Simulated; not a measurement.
# TiPbO₃: single-point calculation (part 1 of 2)

- system: TiPbO₃ (40 atoms in the cell)
- method: DFT PBE, scalar-relativistic, plane waves, PAW, no spin polarisation

The structure derives from an entry of the Crystallography Open Database.

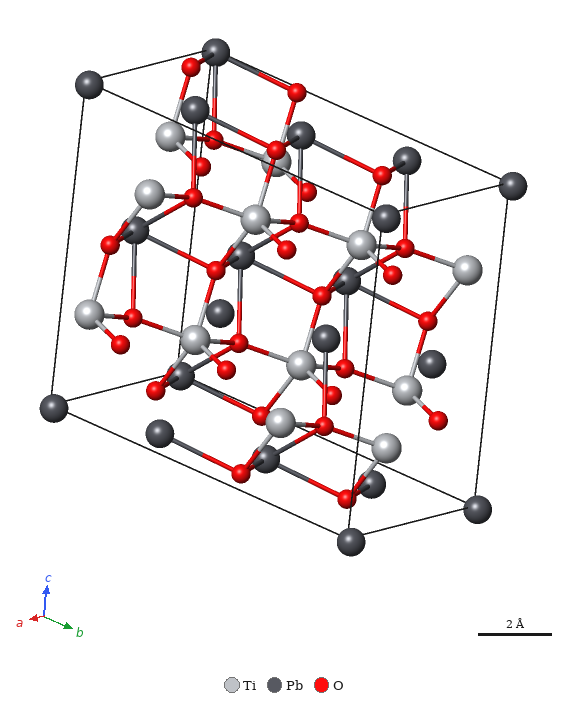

Fig. 1: The structure (ball-and-stick view of the cell of the calculation, seen slightly off an axis). An atom can appear more than once, as a periodic image. Near neighbours in the periodic cell (some may lie outside the picture): Ti has 5 O at 1.74 to 1.99 Å; Pb has 4 O at 2.48 Å; O has 1 Ti at 1.74 Å; O has 2 Pb at 2.48 Å and 2 Ti at 1.99 Å.

## The input
```yaml
crystal:
  lattice:
    - [-7.6787291398, 0.0, -4.7789540285]
    - [7.6787291398, 0.0, -4.7789540285]
    - [0.0, -7.6787291398, 4.7789540285]
  atoms:
    - { symbol: Ti, position: [0.9918010928, 0.7418010928, 0.25] }
    - { symbol: Ti, position: [0.2418010927, 0.9918010928, 0.75] }
    - { symbol: Ti, position: [0.2418010927, 0.4918010928, 0.25] }
    - { symbol: Ti, position: [0.7418010927, 0.9918010928, 0.25] }
    - { symbol: Ti, position: [0.9918010928, 0.2418010928, 0.75] }
    - { symbol: Ti, position: [0.4918010927, 0.7418010928, 0.75] }
    - { symbol: Ti, position: [0.4918010928, 0.2418010928, 0.25] }
    - { symbol: Ti, position: [0.7418010928, 0.4918010927, 0.75] }
    - { symbol: Pb, position: [0.0212437816, 0.5212437816, 0.5] }
    - { symbol: Pb, position: [0.2712437816, 0.7712437816, 0.0] }
    - { symbol: Pb, position: [0.2712437816, 0.2712437816, 0.5] }
    - { symbol: Pb, position: [0.7712437816, 0.7712437816, 0.5] }
    - { symbol: Pb, position: [0.0212437816, 0.0212437816, 0.0] }
    - { symbol: Pb, position: [0.5212437816, 0.5212437816, 0.0] }
    - { symbol: Pb, position: [0.5212437816, 0.0212437816, 0.5] }
    - { symbol: Pb, position: [0.7712437816, 0.2712437816, 0.0] }
    - { symbol: O, position: [0.1738546529, 0.9238546529, 0.25] }
    - { symbol: O, position: [0.4238546529, 0.1738546529, 0.75] }
    - { symbol: O, position: [0.4238546529, 0.6738546529, 0.25] }
    - { symbol: O, position: [0.9238546529, 0.1738546529, 0.25] }
    - { symbol: O, position: [0.1738546529, 0.4238546529, 0.75] }
    - { symbol: O, position: [0.6738546529, 0.9238546529, 0.75] }
    - { symbol: O, position: [0.6738546529, 0.4238546529, 0.25] }
    - { symbol: O, position: [0.9238546529, 0.6738546529, 0.75] }
    - { symbol: O, position: [0.0612502364, 0.8112502364, 0.5] }
    - { symbol: O, position: [0.3112502364, 0.0612502364, 0.0] }
    - { symbol: O, position: [0.3112502364, 0.5612502364, 0.5] }
    - { symbol: O, position: [0.8112502364, 0.0612502364, 0.5] }
    - { symbol: O, position: [0.0612502364, 0.3112502364, 0.0] }
    - { symbol: O, position: [0.5612502364, 0.8112502364, 0.0] }
    - { symbol: O, position: [0.5612502364, 0.3112502364, 0.5] }
    - { symbol: O, position: [0.8112502364, 0.5612502364, 0.0] }
    - { symbol: O, position: [0.0612502364, 0.5612502364, 0.25] }
    - { symbol: O, position: [0.3112502364, 0.8112502364, 0.75] }
    - { symbol: O, position: [0.3112502364, 0.3112502364, 0.25] }
    - { symbol: O, position: [0.8112502364, 0.8112502364, 0.25] }
    - { symbol: O, position: [0.0612502364, 0.0612502364, 0.75] }
    - { symbol: O, position: [0.5612502364, 0.5612502364, 0.75] }
    - { symbol: O, position: [0.5612502364, 0.0612502364, 0.25] }
    - { symbol: O, position: [0.8112502364, 0.3112502364, 0.75] }
basis:
  ecutwfc: 420
  xc_grid: 2
kpoints:
  mp_grid: { grid: [2, 2, 2], shift: [0.5, 0.5, 0.5] }
hamiltonian:
  xc: pbe
scf:
  occupations: { method: gaussian, width: 0.01 }
output:
  forces: true
  stress: true
  eigenvalues: true
  write_density: true
  write_potential: true
  elf: true
  volumetric_format: npy
```

Command:
```bash
dft run input.yaml --threads 8 --pin off --max-ram 22528MiB --backend cpu --events-out ev --progress --plain --runs-dir out
```

## Output
```
Engine: dft, aarch64-unknown-linux-gnu
Pseudopotentials: kind: paw
Pseudopotential: Ti, paw, valence charge 12, recommended cutoff 420 eV (normal), Ti.paw
Pseudopotential: Pb, paw, valence charge 14, recommended cutoff 420 eV (normal), Pb.paw
Pseudopotential: O, paw, valence charge 6, recommended cutoff 420 eV (normal), O.paw
Functional definition: PBE
  parameter kappa = 0.804
  parameter beta = 0.06672455060314922
  exchange = pbe_x(kappa = kappa, mu = beta*pi^2/3)
  correlation = pbe_c(beta = beta)
Crystal: 40 atoms, lattice volume = 563.562 Å³
Basis set: ecut = 420 eV, 11019 PW (Γ), exchange–correlation on 128×128×128 points (8 copies of the dense FFT grid, shifted against one another)
Bands: 216, of which v1, the nominal top of the filled ones, is band 176 counted from 1 (175 counted from 0)
Symmetry: 64 space group operations
Space group: P4mm (ITA 99), of the structure as read, at distance tolerance 8.3e-5 Å
k-points: 3 of 8 (time reversal used)
Non-local potential: Ti, projectors of the file, l = 0: 3, l = 1: 2, l = 2: 3, l = 3: 1
Non-local potential: Pb, projectors of the file, l = 0: 2, l = 1: 2, l = 2: 2, l = 3: 2
Non-local potential: O, projectors of the file, l = 0: 2, l = 1: 2, l = 2: 1
PAW form: soft (Blöchl's): semilocal exchange-correlation on the pseudo side does not see the compensation charge
PAW one-centre angular grid: Ti, 590 points (default); XC on 64 Gauss nodes
PAW one-centre angular grid: Pb, 590 points (default); XC on 64 Gauss nodes
PAW one-centre angular grid: O, 110 points (default); XC on 64 Gauss nodes
Initial density: superposition of atomic densities (neutral atoms: chi_scale 0, normalization atom), corrected by the library's trained network
Initial wavefunctions: pseudopotential atomic-orbital guess
Functional: x = pbe(κ = 0.804, μ = 0.2195149727645171), c = pbe(β = 0.06672455060314922)
SCF iter   1: F=—  HF=-128900.444986 eV  |F-HF|=—  |Δ(HF+E_count)|=         —  Δρ=1.95e-3  dr2=1.20e-2  ethr=1.77e-3  ⟨swp⟩=5.7  Hψ=2674  notcnv=0  defer=15
preconditioner: auto → Resta (q_TF=auto, 2.522 Å⁻¹)  ε∞=5.4  [insulator: Δε(μ)=2.337 eV  Ē_g=12.632 eV  σ=0.010 eV  W_gap=1.00  n_scr=158 (ndim 8)  ℏωp=26.5 eV  f_vac=0.015  D(μ)=0.00/eV (n_scr^D=0)  ε∞_Penn≈5.4]
SCF iter   2: F=—  HF=-128900.448202 eV  |F-HF|=—  |Δ(HF+E_count)|=   3.22e-3  Δρ=9.91e-4  dr2=3.08e-3  ethr=3.40e-6  ⟨swp⟩=2.0  Hψ=976  notcnv=0  defer=106
SCF iter   3: F=—  HF=-128900.450869 eV  |F-HF|=—  |Δ(HF+E_count)|=   2.67e-3  Δρ=5.18e-4  dr2=1.65e-3  ethr=8.74e-7  ⟨swp⟩=2.0  Hψ=988  notcnv=0  defer=106
SCF iter   4: F=—  HF=-128900.450764 eV  |F-HF|=—  |Δ(HF+E_count)|=   1.05e-4  Δρ=1.98e-4  dr2=2.18e-4  ethr=4.68e-7  ⟨swp⟩=2.0  Hψ=872  notcnv=0  defer=106
SCF iter   5: F=—  HF=-128900.450730 eV  |F-HF|=—  |Δ(HF+E_count)|=   3.42e-5  Δρ=6.25e-5  dr2=3.04e-5  ethr=6.21e-8  ⟨swp⟩=2.0  Hψ=926  notcnv=0  defer=106
SCF iter   6: F=—  HF=-128900.450789 eV  |F-HF|=—  |Δ(HF+E_count)|=   5.95e-5  Δρ=5.10e-5  dr2=1.39e-5  ethr=8.63e-9  ⟨swp⟩=2.0  Hψ=925  notcnv=0  defer=106
SCF iter   7: F=—  HF=-128900.450789 eV  |F-HF|=—  |Δ(HF+E_count)|=   9.02e-8  Δρ=1.23e-5  dr2=8.24e-7  ethr=3.93e-9  ⟨swp⟩=2.0  Hψ=926  notcnv=0  defer=106
SCF iter   8: F=-128900.450790 eV  HF=-128900.450790 eV  |F-HF|=4.69e-8  |Δ(HF+E_count)|=   8.74e-7  Δρ=2.76e-6  dr2=5.78e-8  ethr=2.84e-11  ⟨swp⟩=11.7  Hψ=4787  notcnv=0
SCF 1 converged in 8 iterations: F = -128900.450790 eV  dr2 = 5.78e-8
  greatest PAW one-centre occupation: 0.999 electrons in one spin orbital (limit 2), on the Ti atom at site 7 (counted from 0), in its partial waves of l = 0
SCF converged after 8 iterations
Free energy (F): -128900.450790 eV
Harris-Foulkes:  -128900.450790 eV  (|F-HF|=4.69e-8)
Internal energy: -128900.450790 eV  (E = F + TS)
E sigma→0 (E₀):  -128900.450790 eV
Fermi energy:    9.622851 eV
--- Per-component energies (eV) ---
  E_band       = -1939.742313
  E_kinetic    = 8668.926697
  E_local      = -24242.669003  (includes V_loc(G=0)·N_el)
  E_nonlocal   = 3982.396341
  E_hartree    = 9396.618160
  E_xc         = -4331.082677
  E_vxc        = -4310.820004  (∫ρ·V_xc dr)
  E_paw        = -95375.761649  (= ΣΔE_a)
  E_vpaw       = -4830.882282  (= ΣTr[D̂ρ^β])
  E_aug_tail   = 0.060095  (compensation charges beyond the density's cutoff)
  E_ewald      = -26998.938754
  E_smearing   = -0.000000  (= −TS)
  E_closure    = 0.000000  (closes the sum)
  Σ components = -128900.450790   (vs F -128900.450790, Δ=0.00e0)
--- Forces (eV/Å), atoms counted from 1 ---
  atom   1  Ti     0.00000000     0.00000000    -0.00412322
  atom   2  Ti     0.00000000     0.00000000    -0.00412322
  atom   3  Ti     0.00000000    -0.00000000    -0.00412322
  atom   4  Ti     0.00000000    -0.00000000    -0.00412322
  atom   5  Ti     0.00000000     0.00000000    -0.00412322
  atom   6  Ti     0.00000000    -0.00000000    -0.00412322
  atom   7  Ti     0.00000000     0.00000000    -0.00412322
  atom   8  Ti     0.00000000     0.00000000    -0.00412322
  atom   9  Pb    -0.00000000    -0.00000000    -0.00096619
  atom  10  Pb    -0.00000000     0.00000000    -0.00096619
  atom  11  Pb    -0.00000000     0.00000000    -0.00096619
  atom  12  Pb    -0.00000000    -0.00000000    -0.00096619
  atom  13  Pb    -0.00000000    -0.00000000    -0.00096619
  atom  14  Pb    -0.00000000    -0.00000000    -0.00096619
  atom  15  Pb    -0.00000000    -0.00000000    -0.00096619
  atom  16  Pb    -0.00000000    -0.00000000    -0.00096619
  atom  17  O     -0.00000000    -0.00000000     0.00339491
  atom  18  O      0.00000000     0.00000000     0.00339491
  atom  19  O      0.00000000     0.00000000     0.00339491
  atom  20  O      0.00000000    -0.00000000     0.00339491
  atom  21  O      0.00000000    -0.00000000     0.00339491
  atom  22  O      0.00000000     0.00000000     0.00339491
  atom  23  O     -0.00000000     0.00000000     0.00339491
  atom  24  O      0.00000000    -0.00000000     0.00339491
  atom  25  O      0.00000000    -0.00000000     0.00081866
  atom  26  O      0.00000000     0.00000000     0.00081866
  atom  27  O     -0.00000000    -0.00000000     0.00081866
  atom  28  O      0.00000000     0.00000000     0.00081866
  atom  29  O     -0.00000000    -0.00000000     0.00081866
  atom  30  O      0.00000000    -0.00000000     0.00081866
  atom  31  O      0.00000000     0.00000000     0.00081866
  atom  32  O     -0.00000000     0.00000000     0.00081866
  atom  33  O     -0.00000000    -0.00000000     0.00081866
  atom  34  O     -0.00000000     0.00000000     0.00081866
  atom  35  O     -0.00000000     0.00000000     0.00081866
  atom  36  O     -0.00000000     0.00000000     0.00081866
  atom  37  O     -0.00000000     0.00000000     0.00081866
  atom  38  O     -0.00000000    -0.00000000     0.00081866
  atom  39  O     -0.00000000     0.00000000     0.00081866
  atom  40  O     -0.00000000     0.00000000     0.00081866
  max |Σ_I F_I| component: 4.57e-4 eV/Å
--- Stress (GPa, compression-positive) ---
       -0.003661      -0.000000      -0.000000
       -0.000000      -0.003661      -0.000000
        0.000000      -0.000000       0.011417
  P = ⅓ Tr σ = 0.0014 GPa (0.014 kbar)
--- Band table (eV) ---
```

The PBE single point behind this (40 atoms in its input) took 9 s (wall time) on 8 threads of Arm Neoverse V2, with a peak memory of 2 GiB. The host was shared, and the program was a development build.
